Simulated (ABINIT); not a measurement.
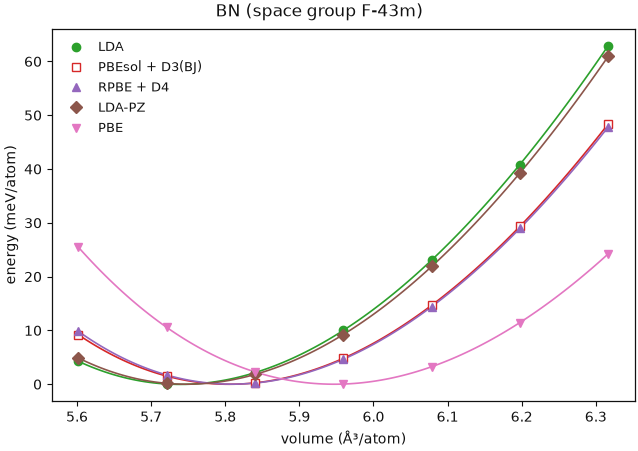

The plot gives the computed energy against volume, with one curve for each functional, for BN (space group F-43m).

How it was computed, with ABINIT 10.8.3: plane-wave DFT, no spin polarisation; energies at scaled volumes of the given cell, shape and fractions fixed, counted from the fit's minimum, third-order Birch-Murnaghan fit. All runs: no spin polarisation.

```json
{"setting": "k mesh", "value": "13×13×13"}
{"setting": "occupations", "value": "Fermi–Dirac"}
{"setting": "smearing width", "value": "0.05 eV"}
```

Settings that differ: LDA: wave cutoff 680 eV, potentials JTH-PAW-LDA-v2.0; PBEsol + D3(BJ): wave cutoff 680 eV, potentials JTH-PAW-PBE-v2.0; RPBE + D4: wave cutoff 680 eV, potentials JTH-PAW-PBE-v2.0; LDA-PZ: wave cutoff 680 eV, potentials JTH-PAW-LDA-v2.0; PBE: wave cutoff 1140 eV, potentials PseudoDojo-NC-SR-PBE-v0.4.1-standard.

Tabulate the plotted points.

LDA:
```tsv
volume (Å³/atom)	energy (meV/atom)
5.6017	4.32
5.7209	0.08
5.8401	2.16
5.9593	10.00
6.0785	23.07
6.1977	40.82
6.3168	62.91
```

PBEsol + D3(BJ):
```tsv
volume (Å³/atom)	energy (meV/atom)
5.6017	9.23
5.7209	1.53
5.8401	0.25
5.9593	4.82
6.0785	14.67
6.1977	29.32
6.3168	48.39
```

RPBE + D4:
```tsv
volume (Å³/atom)	energy (meV/atom)
5.6017	9.81
5.7209	1.70
5.8401	0.21
5.9593	4.66
6.0785	14.41
6.1977	29.01
6.3168	47.88
```

LDA-PZ:
```tsv
volume (Å³/atom)	energy (meV/atom)
5.6017	4.88
5.7209	0.16
5.8401	1.82
5.9593	9.23
6.0785	21.91
6.1977	39.27
6.3168	60.98
```

PBE:
```tsv
volume (Å³/atom)	energy (meV/atom)
5.6017	25.55
5.7209	10.61
5.8401	2.31
5.9593	0.03
6.0785	3.23
6.1977	11.44
6.3168	24.19
```

Limits of the calculation: pressures at fixed basis lie under the slope of the energies; the cutoff is too low for a sound stress, which is left out (LDA, PBEsol + D3(BJ), RPBE + D4, LDA-PZ).

Wall time of the runs with 2 atoms in the input: LDA equation of state, 30 s; LDA-PZ equation of state, 31 s; PBE equation of state, 59 s; PBEsol+D3(BJ) equation of state, 63 s; RPBE+D4 equation of state, 78 s. They ran on one thread of AMD EPYC 9R45 (Zen 5). The times give a sense of scale, and aren't a controlled comparison. The hosts were shared with other jobs.
